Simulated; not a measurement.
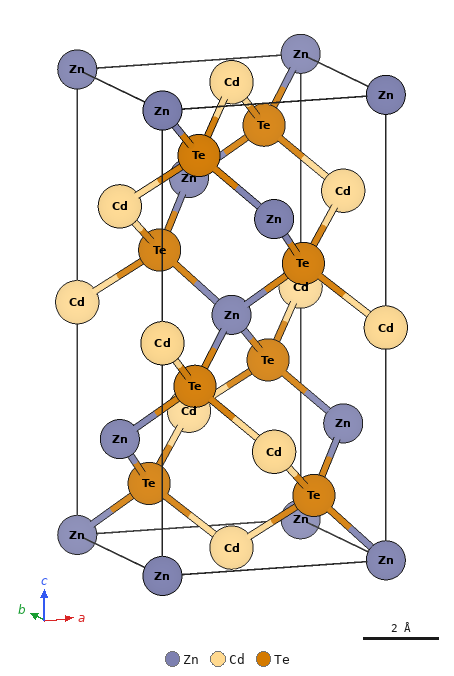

View slightly off an axis, drawn as a ball-and-stick model. The edges of the conventional unit cell are marked. Cell: a = 6.42 Å, b = 6.42 Å, c = 12.71 Å, α = 90.00°, β = 90.00°, γ = 90.00°.

The cell started as a structure listed in the Materials Project. Earlier steps of the study may have refined or changed the cell and positions. It went into a calculation with the program.

**What structure is drawn here?**

The structure is one of ZnCdTe2. The symmetry is that of I-42d (No. 122), on a body-centred tetragonal lattice. The prototype is chalcopyrite. Counting shared atoms by their share gives 4 Zn, 4 Cd, 8 Te, or 16 atoms. The neighbours of Zn are four Te in a tetrahedral arrangement at about 2.7 Å. Around each Cd lie four Te in a tetrahedral arrangement at about 2.9 Å. Te is coordinated by two Zn and two Cd in a distorted tetrahedral arrangement (about 2.7 Å to Zn, 2.9 Å to Cd). The bonds build a three-dimensional framework.

Method used: DFT PBE, scalar-relativistic, plane waves, PAW. It ran with wavefunction cutoff 420 eV, k-points about 0.23 Å⁻¹ apart, Gaussian smearing of 0.02 eV, no spin polarisation.

**Does it come out as a metal, or with a gap?**

A semiconductor at this level, with a gap of 0.78 eV, direct.

**Predict the Bader charges.**

Zn +0.53 e; Cd +0.52 e; Te -0.52 e.

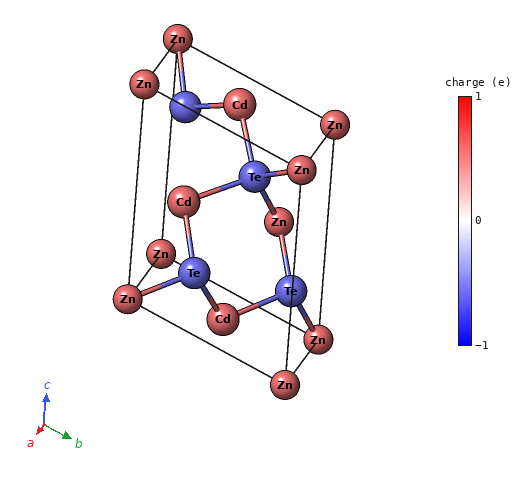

The atoms coloured by those charges. The run's cell of 8 atoms is drawn in a reduced setting, so axes and origin can differ from the first picture.

**Can this geometry be taken as optimised?**

Yes. All forces vanish to within 0.01 eV/Å. The pressure is 0.0 GPa, close to zero.

The PBE single point behind this (8 atoms in its input) took 3.9 min of wall time on one thread of Intel Xeon 6975P-C (Granite Rapids), with a peak memory of 1.7 GiB. The command was `dft run input.yaml --threads 1 --pin off --max-ram 2560MiB --backend cpu --events-out ev --progress --plain --runs-dir out`. The host was shared, and the program was a development build.
